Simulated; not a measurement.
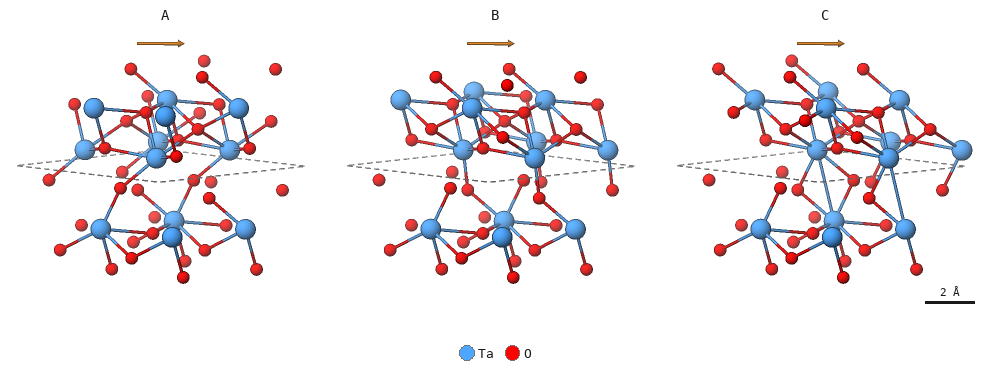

Crystalline Ta$_{2}$O$_{5}$ (C2): the crystal above a cut along the (0 0 1) plane of the conventional cell (between a plane of O below and one of O/Ta above, 1.29 Å apart) is slid rigidly by fractions of an in-plane lattice vector 6.03 Å long (a generalised stacking fault). One cut stands in each cell, which starts 10.2 Å high; nothing is relaxed, and the dashed outline marks the cut, the arrow on top the direction of slip. Style: ball-and-stick. Shown: the layers on both sides of the cut, from the side, nearly along the cut plane.

Theory: DFT r2SCAN, scalar-relativistic, plane waves, PAW. (plane-wave cutoff 500 eV; k-point mesh 6 × 6 × 3; occupations gaussian; smearing width 0.05 eV; no spin polarisation). Energies (free energies at the smearing named) are counted from the relaxed crystal.

### Rank the frames from lowest to highest energy.

Lowest first: C (the slip 0.00, 0 mJ/m²), B (the slip 0.833, 2243 mJ/m²), A (the slip 0.50, 4351 mJ/m²). Over the whole scan: the curve starts and ends at zero, since a full lattice vector restores the crystal. Its highest computed point is 10457 mJ/m² at slip 0.333. The points are too sparse to place its extrema closely. Relaxation across the fault would lower the values.

Cost: 6 of the runs behind this (r2SCAN single point; inputs of 14 atoms) needed 28 to 55 s of wall time each (median 54 s), on 2 threads of Arm Neoverse V2. Launch command: `dft run input.yaml --threads 2 --pin off --max-ram 5120MiB --backend cpu --events-out ev --progress --plain --runs-dir out`. The hosts were shared, and the program was a development build.
